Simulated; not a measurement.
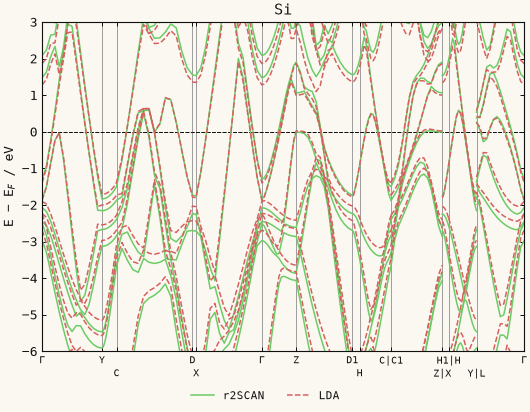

Band structures of Si, space group Fmmm (No. 69), 4 atoms in the primitive cell (a = 5.35 Å, b = 5.24 Å, c = 3.60 Å, α = 71.86°, β = 68.44°, γ = 39.71°), by two methods on the same cell. Each is counted from its own Fermi level.

Question: How do the methods compare?

Answer: Both give a metal. Levels within 1 eV of the Fermi level in either run differ by 0.05 eV on average and by 0.20 eV at most (between Z and D1). Filled levels 1 to 5 eV under it lie 0.19 eV deeper on average in r2SCAN than in LDA.

Settings. r2SCAN: built-in PAW, no spin polarisation, no spin-orbit coupling, 8×8×8 k mesh, 500 eV cutoff, Fermi-Dirac smearing of 0.05 eV. LDA: built-in PAW, no spin polarisation, no spin-orbit coupling, 8×8×8 k mesh, 420 eV cutoff, Fermi-Dirac smearing of 0.05 eV.

In reduced coordinates of the cell that was run, Y is (0.5, 0, 0.5), C is (0.5, 0.111, 0.611), D is (0.031, 0.5, 0.531), X is (0, 0.5, 0.5), Z is (0.5, 0.5, 0), D1 is (0.969, 0.5, 0.469), H is (0.907, 0.407, 0.5), C1 is (0.5, 0.889, 0.389), H1 is (0.093, 0.593, 0.5) and L is (0.5, 0.5, 0.5). The PAW data sets were made with another functional. This isn't the form of Si at room conditions, which is diamond.

Wall times with 4 atoms in the input: LDA band structure, 3.1 s; r2SCAN band structure, 5.8 s. They ran on 2 threads of Intel Xeon 6975P-C (Granite Rapids). The times give a sense of scale, and aren't a controlled comparison. The hosts were shared with other jobs. The program was a development build.
